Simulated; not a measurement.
The structure in question:

```cif
data_structure
_symmetry_space_group_name_H-M 'P 1'
_symmetry_Int_Tables_number 1
_cell_length_a 6.2141
_cell_length_b 6.2141
_cell_length_c 6.2141
_cell_angle_alpha 90.000
_cell_angle_beta 90.000
_cell_angle_gamma 90.000
_cell_volume 239.95
loop_
_atom_site_label
_atom_site_type_symbol
_atom_site_fract_x
_atom_site_fract_y
_atom_site_fract_z
_atom_site_occupancy
Ga1 Ga 0.00000 0.00000 0.00000 1
Sb1 Sb 0.25000 0.25000 0.25000 1
Ga2 Ga 0.00000 0.50000 0.50000 1
Sb2 Sb 0.25000 0.75000 0.75000 1
Ga3 Ga 0.50000 0.00000 0.50000 1
Sb3 Sb 0.75000 0.25000 0.75000 1
Ga4 Ga 0.50000 0.50000 0.00000 1
Sb4 Sb 0.75000 0.75000 0.25000 1
```

### Give a crystallographic description of this input.

This is GaSb. The structure has F-43m (No. 216) symmetry and a face-centred cubic lattice. Prototype: zinc blende (sphalerite type). Counting shared atoms by their share gives 4 Ga, 4 Sb, or 8 atoms. About every Ga there are four Sb in a tetrahedral arrangement at 2.69 Å. Each Sb has four Ga in a tetrahedral arrangement at 2.69 Å. The bonds build a three-dimensional framework.

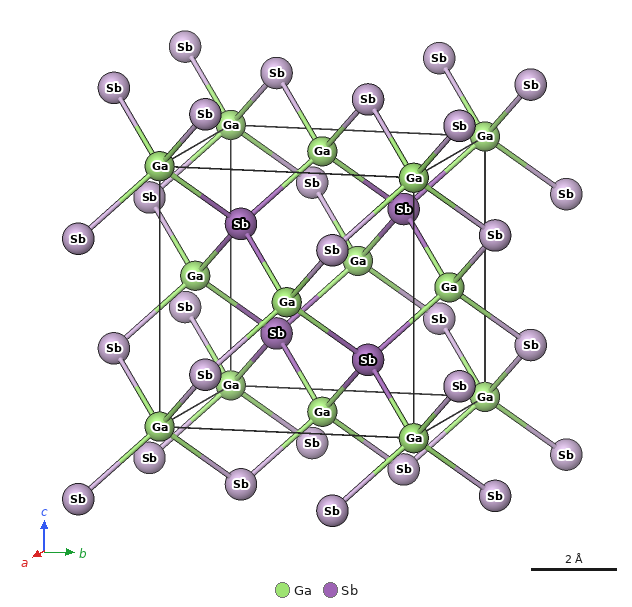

View slightly off an axis, drawn as a ball-and-stick model. The frame is the conventional unit cell; atoms at its boundary are shown with their periodic copies. Periodic images bonded to atoms of the box are shown as well, in fainter colours. Colours: gallium green, antimony purple.

Starting structure: a structure as deposited in the Crystallography Open Database. The cell was then strained or its atoms displaced on purpose. An electronic-structure calculation with the program was run on it.

The r2SCAN single point behind this (2 atoms in its input) took 11 s of wall time on one thread (processor not recorded). The program was a development build.
